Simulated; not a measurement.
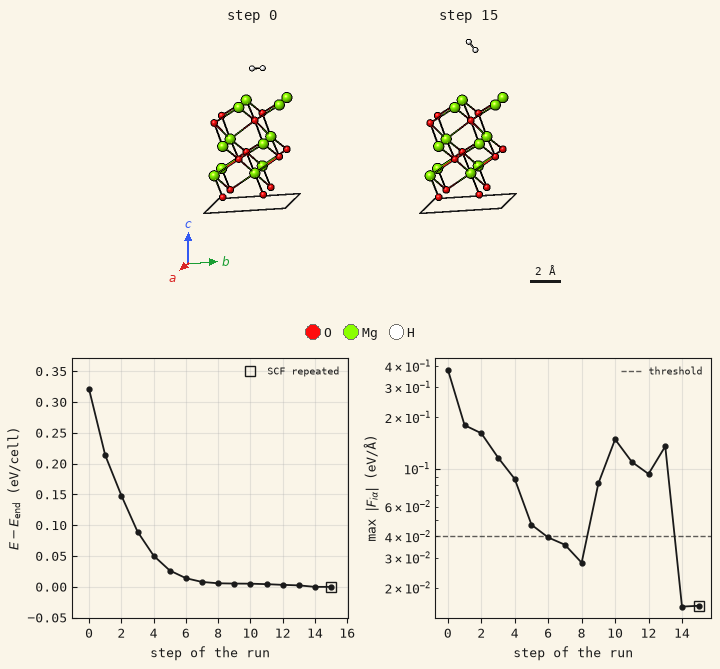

First and last geometry of a constrained relaxation of a slab of composition Mg$_{6}$HO$_{6}$ (cut from the Fm-3m phase), with the history of the run. A ball-and-stick model of the cell of the calculation, outlined in the plane, without the vacuum (origin shifted), seen slightly off an axis.

Case: 1 H2 a cell, flat, over a bridge Mg-Mg site. The slab is the (1 1 1) face of MgO with H2 on it. 12 atoms are held fixed.

Computed with an electronic-structure code, DFT PBE+D3(BJ), scalar-relativistic, plane waves, PAW.

Input file:
```yaml
crystal:
  lattice:
    - [5.9506164706, 0.0, 0.0]
    - [-2.9753082353, 5.1533850317, 0.0]
    - [0.0, 0.0, 24.0733225033]
  atoms:
    - { symbol: O, position: [0.1666666667, 0.3333333333, 0.332318067] }
    - { symbol: O, position: [0.1666666667, 0.8333333333, 0.332318067] }
    - { symbol: O, position: [0.6666666667, 0.3333333333, 0.332318067] }
    - { symbol: O, position: [0.6666666667, 0.8333333333, 0.332318067] }
    - { symbol: Mg, position: [0.3333333333, 0.1666666667, 0.3827749368] }
    - { symbol: Mg, position: [0.3333333333, 0.6666666667, 0.3827749368] }
    - { symbol: Mg, position: [0.8333333333, 0.1666666667, 0.3827749368] }
    - { symbol: Mg, position: [0.8333333333, 0.6666666667, 0.3827749368] }
    - { symbol: O, position: [0.5, 0.5, 0.4332318067] }
    - { symbol: O, position: [0.5, 0.0, 0.4332318067] }
    - { symbol: O, position: [0.0, 0.5, 0.4332318067] }
    - { symbol: O, position: [0.0, 0.0, 0.4332318067] }
    - { symbol: Mg, position: [0.6666666667, 0.3333333333, 0.4797431937] }
    - { symbol: Mg, position: [0.6666666667, 0.8333333333, 0.4797431937] }
    - { symbol: Mg, position: [0.1666666667, 0.3333333333, 0.4797431937] }
    - { symbol: Mg, position: [0.1666666667, 0.8333333333, 0.4797431937] }
    - { symbol: O, position: [0.8333333333, 0.6666666667, 0.5362180305] }
    - { symbol: O, position: [0.8333333333, 0.1666666667, 0.5362180305] }
    - { symbol: O, position: [0.3333333333, 0.6666666667, 0.5362180305] }
    - { symbol: O, position: [0.3333333333, 0.1666666667, 0.5362180305] }
    - { symbol: Mg, position: [0.0, 0.5, 0.5833602589] }
    - { symbol: Mg, position: [0.0, 0.0, 0.5833602589] }
    - { symbol: Mg, position: [0.5, 0.5, 0.5833602589] }
    - { symbol: Mg, position: [0.5, 0.0, 0.5833602589] }
    - { symbol: H, position: [0.25, 0.75, 0.683055679] }
    - { symbol: H, position: [0.2173241837, 0.6108429822, 0.683055679] }
basis:
  ecutwfc: 420
kpoints:
  mp_grid: { grid: [3, 3, 1] }
hamiltonian:
  xc: pbe
  dispersion: d3bj
scf:
  occupations: { method: gaussian, width: 0.05 }
output:
  forces: true
  eigenvalues: true
relax:
  adjacent_minimum: "off"
  f_tol: 0.04
  max_steps: 100
  constraints: [{ sites: [0, 1, 2, 3, 4, 5, 6, 7, 8, 9, 10, 11] }]
efield:
  axis: 3
  dipole_correction: true
  ramp_width: 0.04
```

Command:
```bash
dft run input.yaml --threads 4 --pin off --max-ram 10240MiB --backend cpu --events-out ev --progress --plain --runs-dir out
```

**Did the run converge, and what did it change?**

It converged. H26 moves most: 1.85 Å along the normal (+c). Mg and O stay in place. The cell doesn't change. Over 14 accepted moves (15 points after the start) the energy falls by 0.321 eV per cell of the calculation. Largest force component left free by the constraints: 0.38 eV/Å at the start, 0.016 eV/Å at the end. 1 step only repeated the SCF at the same geometry. The forces were under the threshold at step 6 (counted from 0), but the run went on from there. The run took 4.5 min on 4 threads of Arm Neoverse V1 (shared host), peak memory 1.9 GiB.

Limits of the set-up: the periodic images lie only 6.0 Å apart, so the values are limited by the cell's size.
